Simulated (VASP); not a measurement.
**Geometry relaxation of YB2**

System: YB2 (3 atoms in the cell).
Method: Kohn-Sham DFT of a periodic cell, rev-vdW-DF2, DFT+U, spin-orbit coupling, VASP PAW PBE potentials, minimal, spin-polarised (VASP 6.6.1).

The structure derives from an entry of the Crystallography Open Database. It belongs to a series of runs on one base structure; here: volume scaled by 1.08.

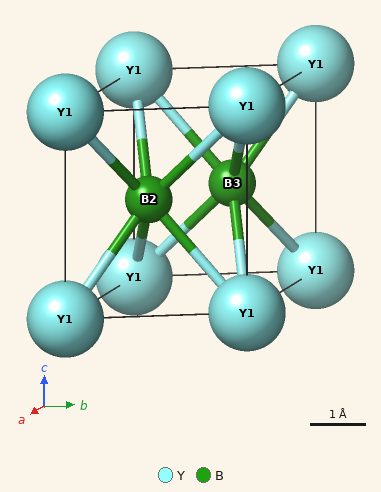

Figure 1. The starting structure (ball-and-stick view of the cell of the calculation, seen slightly off an axis; atoms are numbered from 1 in the order of the input).

INCAR:
```
AGGAC = 0.000000
ENCUT = 500.000000
PARAM1 = 0.123400
PARAM2 = 0.711357
SIGMA = 0.100000
ZAB_VDW = -1.886700
EDIFF = 1.00e-06
EDIFFG = -2.00e-02
ALGO = Normal
GGA = MK
PREC = Accurate
IBRION = 2
ISIF = 2
ISMEAR = 0
LDAUPRINT = 1
LDAUTYPE = 2
LMAXMIX = 4
LORBIT = 11
NELM = 60
NSW = 60
LASPH = .TRUE.
LCHARG = .FALSE.
LUSE_VDW = .TRUE.
LWAVE = .FALSE.
LSORBIT = .TRUE.
GGA_COMPAT = .FALSE.
LORBMOM = .TRUE.
LREAL = .FALSE.
LDAU = .TRUE.
LDAUL = 2 -1
LDAUU = 4.500 0.000
LDAUJ = 0.000 0.000
ISPIN = 2
MAGMOM = 2*0.0000 1*0.5000 6*0.0000
```

KPOINTS:
```
KPOINTS created by Atomic Simulation Environment
0
Gamma
7 7 5
0 0 0
```

POSCAR:
```
Y  B 
 1.0000000000000000
     3.3900615138000001    0.0000000000000000    0.0000000000000000
    -1.6950307569000000    2.9358793913999999    0.0000000000000000
     0.0000000000000000    0.0000000000000000    3.9464534872999999
 Y   B  
   1   2
Cartesian
  0.0000000000000000  0.0000000000000000  0.0000000000000000
  1.6950307570695031  0.9786264637021372  1.9732267436499999
 -0.0000000001695030  1.9572529276978625  1.9732267436499999
```

Hardware: 1 thread of AMD EPYC (Zen 3), 360 GiB of memory available, shared host.

Launched with:
```bash
python run.py
```

OSZICAR:
```
N       E                     dE             d eps       ncg     rms          rms(c)
DAV:   1     0.653085383317E+02    0.65309E+02   -0.81685E+03  1296   0.133E+03
DAV:   2    -0.143446571724E+02   -0.79653E+02   -0.76049E+02  1560   0.286E+02
DAV:   3    -0.186913820520E+02   -0.43467E+01   -0.43091E+01  2096   0.492E+01
DAV:   4    -0.188612770966E+02   -0.16990E+00   -0.16972E+00  1800   0.904E+00
DAV:   5    -0.188653853853E+02   -0.41083E-02   -0.41081E-02  1888   0.117E+00    0.314E+01
DAV:   6    -0.164786403431E+02    0.23867E+01   -0.50342E+00  1536   0.138E+01    0.261E+01
DAV:   7    -0.163615788485E+02    0.11706E+00   -0.29983E+00  1880   0.101E+01    0.163E+01
DAV:   8    -0.163423930949E+02    0.19186E-01   -0.78101E-01  1648   0.598E+00    0.561E+00
DAV:   9    -0.163511199654E+02   -0.87269E-02   -0.32882E-02  1592   0.163E+00    0.256E+00
DAV:  10    -0.163425345424E+02    0.85854E-02   -0.36061E-02  1632   0.123E+00    0.450E-01
DAV:  11    -0.163429498322E+02   -0.41529E-03   -0.36741E-03  1704   0.440E-01    0.884E-01
DAV:  12    -0.163425213425E+02    0.42849E-03   -0.14872E-03  1608   0.315E-01    0.166E-01
DAV:  13    -0.163425062266E+02    0.15116E-04   -0.25676E-04  1936   0.108E-01    0.483E-02
DAV:  14    -0.163425094617E+02   -0.32351E-05   -0.17348E-05  1704   0.304E-02    0.176E-02
DAV:  15    -0.163425080408E+02    0.14209E-05   -0.43776E-06  1504   0.139E-02    0.621E-03
DAV:  16    -0.163425080277E+02    0.13106E-07   -0.39057E-07   920   0.515E-03
   1 F= -.16342508E+02 E0= -.16338473E+02  d E =-.163425E+02  mag=     0.0000     0.0000    -0.0000
```

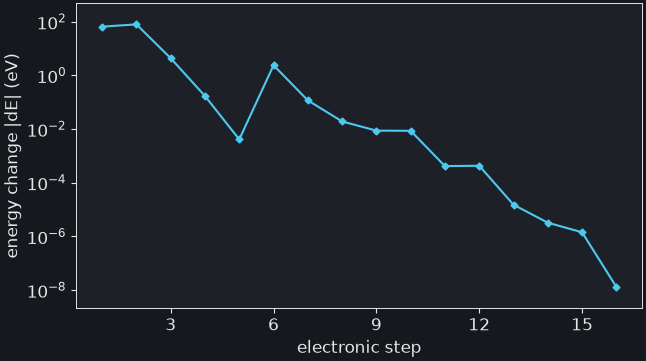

Figure 2. Convergence of the self-consistent field: energy change |dE| against the electronic step. It takes 16 electronic steps. The density is held fixed in the first few steps, and dE rises again when its update begins.

Results in brief:

```json
{"quantity": "outcome", "value": "converged"}
{"quantity": "space group (tolerance 0.01 Å)", "value": "P6/mmm (191)"}
{"quantity": "electrons treated", "value": "17"}
{"quantity": "free energy", "value": "−16.3425 eV"}
{"quantity": "Fermi energy", "value": "5.241 eV"}
{"quantity": "gap on the k-point mesh", "value": "none (metallic)"}
{"quantity": "pressure", "value": "−3.35 GPa"}
{"quantity": "final volume", "value": "39.28 Å³"}
{"quantity": "largest force (length of the vector)", "value": "under 0.001 eV/Å"}
{"quantity": "wall time", "value": "3.3 min"}
{"quantity": "peak memory", "value": "0.43 GiB"}
```
